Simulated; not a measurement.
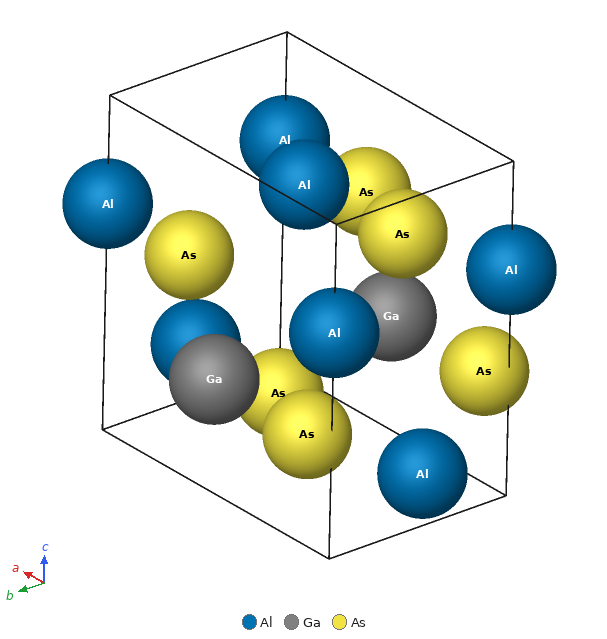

A spheres-only rendering, viewed from a general direction. The conventional unit cell is outlined; an atom on or near a face, edge or corner is repeated at each equivalent position.

Al$_{3}$GaAs$_{4}$, space group Pm (No. 6), a = 5.75 Å, b = 3.56 Å, c = 5.99 Å, α = 90.00°, β = 91.82°, γ = 90.00°.

Method used: DFT PBE, scalar-relativistic, plane waves, PAW. It ran with plane waves up to 420 eV, k-points about 0.18 Å⁻¹ apart, Gaussian smearing of 0.02 eV, no spin polarisation.

**What is the band gap, if any?**

A semiconductor at this level, with a gap of 0.55 eV on the k-mesh (the true edges may lie between mesh points, so the gap can be somewhat smaller).

**What is the pressure at this volume?**

The computed pressure is 73.7 GPa (compressed: it would expand). The stress isn't hydrostatic: its largest component is 84.6 GPa in size.

Provenance: a structure listed in the Materials Project, with elements exchanged, so it need not be a known form of the compound. The cell was then strained or its atoms displaced on purpose. It was run through an electronic-structure code as a DFT input.

At this level of theory the cell isn't at rest (compressed, at 74 GPa and force components up to 5.1 eV/Å), so its distances can differ from those at equilibrium, the more so the softer the solid.

The PBE single point behind this (8 atoms in its input) took 54 s of wall time on one thread of Intel Xeon Platinum 8488C (Sapphire Rapids), with a peak memory of 0.84 GiB. The command was `dft run input.yaml --threads 1 --pin off --max-ram 2560MiB --backend cpu --events-out ev --progress --plain --runs-dir out`. The host was shared, so the time is rough. The program was a development build.
